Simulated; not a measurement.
**Mg: 6 runs along one coordinate**

System: Mg (P6₃/mmc, 2 atoms in the cell).
Method: DFT, PBEsol, all-electron LAPW, scalar-relativistic, no spin polarisation.

The 6 runs differ only in the geometry, by a strain of the cell at fixed fractional positions. Against run 4, the strain is εzz = η. The structure derives from an entry of the Crystallography Open Database.

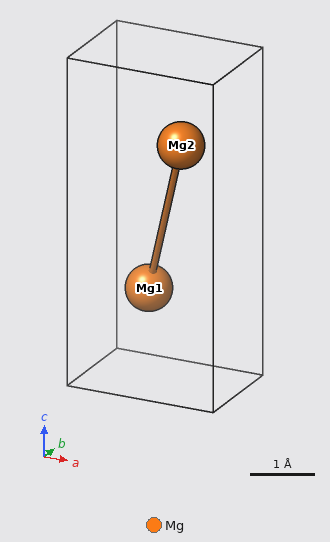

Figure 1. The structure of run 4 (ball-and-stick view of the cell of the calculation, seen slightly off an axis; atoms are numbered from 1 in the order of the input).

### Input of run 4
```yaml
crystal:
  lattice:
    - [3.2092715325, 0.0, 0.0]
    - [-1.6046357662, 2.7793106748, 0.0]
    - [0.0, 0.0, 5.2624333]
  atoms:
    - { symbol: Mg, position: [0.3333333333, 0.6666666667, 0.25] }
    - { symbol: Mg, position: [0.6666666667, 0.3333333333, 0.75] }
kpoints:
  mp_grid: { grid: [12, 12, 7] }
  band_path:
    path:
      - [0.0, 0.0, 0.0]
      - [0.5, 0.0, 0.0]
      - [0.3333333333, 0.3333333333, 0.0]
      - [0.0, 0.0, 0.0]
      - [0.0, 0.0, 0.5]
      - [0.5, 0.0, 0.5]
      - [0.3333333333, 0.3333333333, 0.5]
      - [0.0, 0.0, 0.5]
      - [0.5, 0.0, 0.5]
    npoints: 5
scf:
  occupations: { method: fermi_dirac, width: 0.08 }
hamiltonian:
  xc: pbesol
  pseudopotentials: { kind: all_electron, lapw: { basis_error: 0.0005 } }
output:
  forces: true
  stress: true
  eigenvalues: true
```

Command:
```bash
dft run input.yaml --threads 1 --pin off --max-ram 3072MiB --backend cpu --events-out ev --progress --plain --runs-dir out
```

Run 3 differs from it as follows:
```diff
-    - [0.0, 0.0, 5.2624333]
+    - [0.0, 0.0, 5.1582267]
```

### Results, with one run withheld

| run | strain parameter η (%) | free energy per atom, from the lowest run given (meV) | pressure (GPa) |
| --- | --- | --- | --- |
| 1 | −3.9604 | 0.28 | −0.05 |
| 2 | −2.9703 | 0.00 | −0.44 |
| 3 | −1.9802 | ? | ? |
| 4 | 0.0000 | 5.59 | −1.45 |
| 5 | 0.9901 | 9.43 | −1.74 |
| 6 | 1.9802 | 13.98 | −1.99 |

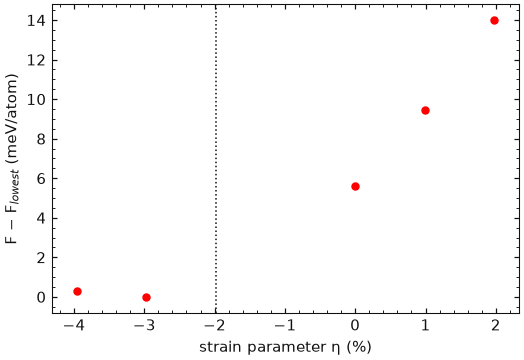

Figure 2. Free energy per atom of the runs given; the dotted line marks run 3.

Fit the runs given and predict run 3.

A cubic polynomial in the coordinate, fitted to the 5 runs given, misses them by at most 0.03 meV per atom. With x = η + 0.7921, it reads F = 3.2368 + 2.6261 x + 0.49068 x² − 0.013943 x³ (meV per atom). At run 3 it gives 0.83 meV per atom, and the run itself gives 0.81. The fit has its minimum at η = −3.2174 %.

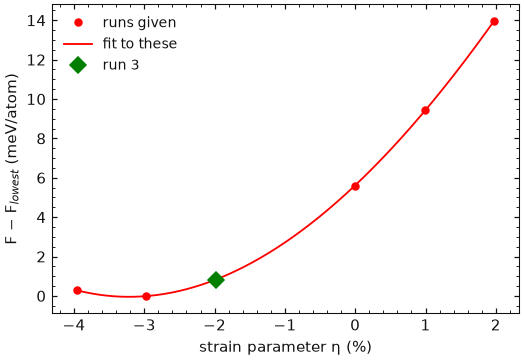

Figure 3. The fit and the withheld run.

### Output, shortened to warnings, some set-up lines, iterations and results (run 3)
```
Basis set: ecut = 118.74141741056835 eV, 135 PW (Γ), exchange–correlation at level 2
Symmetry: 24 space group operations
k-points: 76 of 1008
Initial density: superposition of atomic densities (chi_scale 0.1, normalization cell)
[...]
SCF iter   1: F=—  HF=-10879.318376 eV  |F-HF|=—  |Δ(HF+E_count)|=         —  Δρ=7.52e-3  dr2=2.17e-2  ethr=1.08e-4  ⟨swp⟩=3.2  Hψ=8069  notcnv=0
SCF iter   2: F=—  HF=-10879.303299 eV  |F-HF|=—  |Δ(HF+E_count)|=   1.51e-2  Δρ=4.86e-3  dr2=1.02e-2  ethr=1.08e-4  ⟨swp⟩=2.0  Hψ=3015  notcnv=0
SCF iter   3: F=—  HF=-10879.299665 eV  |F-HF|=—  |Δ(HF+E_count)|=   3.63e-3  Δρ=6.66e-4  dr2=2.38e-4  ethr=1.19e-6  ⟨swp⟩=2.0  Hψ=5174  notcnv=0
SCF iter   4: F=—  HF=-10879.299615 eV  |F-HF|=—  |Δ(HF+E_count)|=   5.03e-5  Δρ=1.44e-4  dr2=1.16e-5  ethr=1.19e-6  ⟨swp⟩=2.0  Hψ=3015  notcnv=0
SCF iter   5: F=—  HF=-10879.299610 eV  |F-HF|=—  |Δ(HF+E_count)|=   4.63e-6  Δρ=2.50e-5  dr2=3.44e-7  ethr=5.79e-8  ⟨swp⟩=2.0  Hψ=3015  notcnv=0
SCF iter   6: F=-10879.299610 eV  HF=-10879.299610 eV  |F-HF|=1.17e-9  |Δ(HF+E_count)|=   1.37e-8  Δρ=2.14e-6  dr2=2.44e-9  ethr=1.72e-9  ⟨swp⟩=2.0  Hψ=3015  notcnv=0
SCF 1 converged in 6 iterations: F = -10879.299610 eV  dr2 = 2.44e-9
NSCF: frozen V_eff on 41 k-points
SCF converged after 6 iterations
Free energy (F): -10879.299610 eV
Harris-Foulkes:  -10879.299610 eV  (|F-HF|=1.17e-9)
Internal energy: -10879.282046 eV  (E = F + TS)
E sigma→0 (E₀):  -10879.290828 eV
Entropy (-TS):   -0.017564 eV (-8.782 meV/atom)
Fermi energy:    5.286293 eV
--- Per-component energies (eV) ---
  E_band       = -718.602622
  E_kinetic    = 10890.410193
  E_xc         = -870.650327
  E_electrostatic = -20899.041912  (all electrons and nuclei)
  E_smearing   = -0.017564  (= −TS)
  E_closure    = 0.000000  (closes the sum)
  E_atoms      = -10875.862382  (free atoms, spherical and without spin; not in F)
  Σ components = -10879.299610   (vs F -10879.299610, Δ=0.00e0)
  Basis errors (estimates in eV, not in F): energy 1.4e-4 per atom: plane waves 1.3e-4 (6.5e-5 summed), levels above the bands 2.8e-29, relativity 6.3e-9, radial functions 8.0e-6, core shells 8.5e-15; eigenvalues (radial functions only) 2.6e-6; not estimated: angular momenta, meshes, grids; target …
--- Forces (eV/Å), atoms counted from 1 ---
  atom   1  Mg     0.00000000     0.00000000     0.00000000
  atom   2  Mg    -0.00000000    -0.00000000     0.00000000
  max |Σ_I F_I| component: 0.00e0 eV/Å
--- Stress (GPa, compression-positive) ---
       -0.734271       0.000000      -0.000000
        0.000000      -0.734271       0.000000
       -0.000000       0.000000      -0.930521
  P = ⅓ Tr σ = -0.7997 GPa (-7.997 kbar)
```

Run times: 6 timed runs behind this (inputs of 2 atoms) took 4.7 to 5 s of wall time each (median 4.8 s), on one thread of Arm Neoverse V2. The hosts were shared, and the program was a development build.
